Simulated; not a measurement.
Structure data:

```xyz
6
Lattice="2.4770 0.0000 0.0000 0.0000 3.5687 0.0000 0.0000 0.0000 7.4233" Properties=species:S:1:pos:R:3 pbc="T T T"
Cr    0.0000    0.0000    0.0000
Ni    0.0000    0.0000    4.9447
Ni    1.2385    1.7843    6.1902
Cr    1.2385    1.7843    3.7117
Ni    1.2385    1.7843    1.2331
Ni    0.0000    0.0000    2.4786
```

Say what kind of structure these coordinates give.

Answer. Chemical formula CrNi2. The symmetry is that of Immm (No. 71), on a body-centred orthorhombic lattice. Counting shared atoms by their share gives 2 Cr, 4 Ni, or 6 atoms. Cr is linked to ten Ni and two Cr in a cuboctahedral arrangement (2.48 to 2.50 Å to Ni, 2.48 Å to Cr). Ni is coordinated by seven Ni and five Cr in a cuboctahedral arrangement (2.47 to 2.50 Å to Ni, 2.48 to 2.50 Å to Cr). The bonds build a three-dimensional framework.

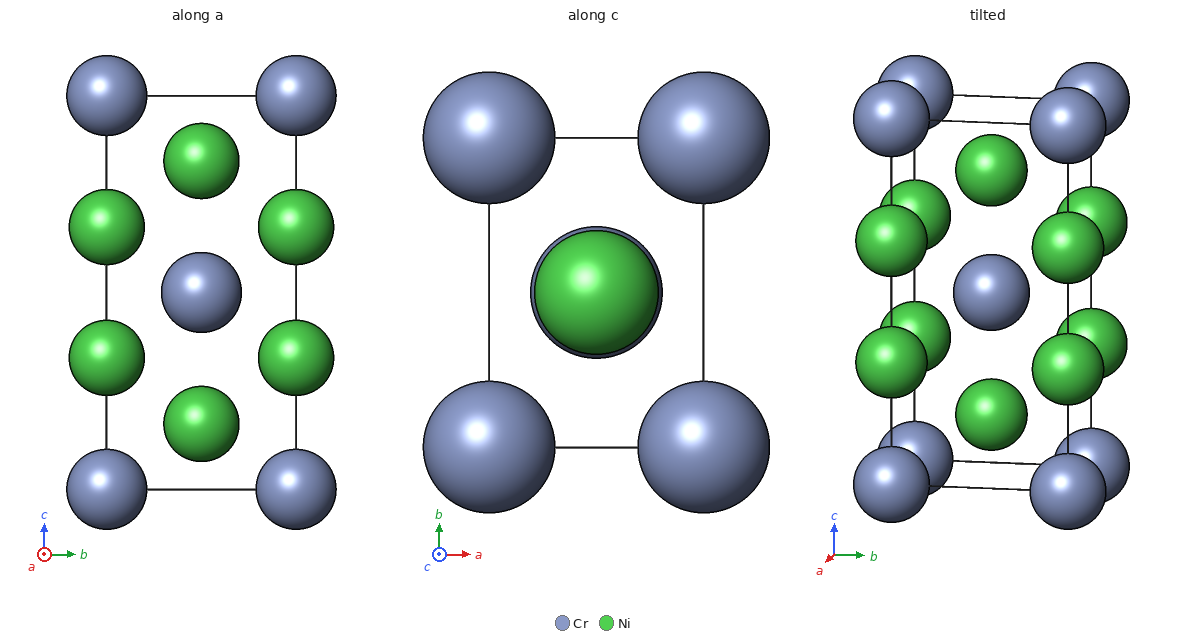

We look at a spheres-only model of the crystal along the a axis, along the c axis and slightly off an axis. Thin lines show the conventional unit cell, with boundary atoms drawn in all their periodic places. Colours: chromium light blue, nickel green.

Provenance: a structure listed in the Materials Project. The geometry comes from a coarse first relaxation with DFT PBE, scalar-relativistic, plane waves, PAW.

Timing: the PBE cell relaxation behind this (3 atoms in its input) took 12 s (wall time) on 4 threads of AMD EPYC 7R43 (Zen 3), with a peak memory of 0.46 GiB. The command was `dft run input.yaml --threads 4 --pin off --max-ram 10240MiB --backend cpu --events-out ev --progress --plain --runs-dir out`. The host was shared, so the time is rough. The program was a development build.
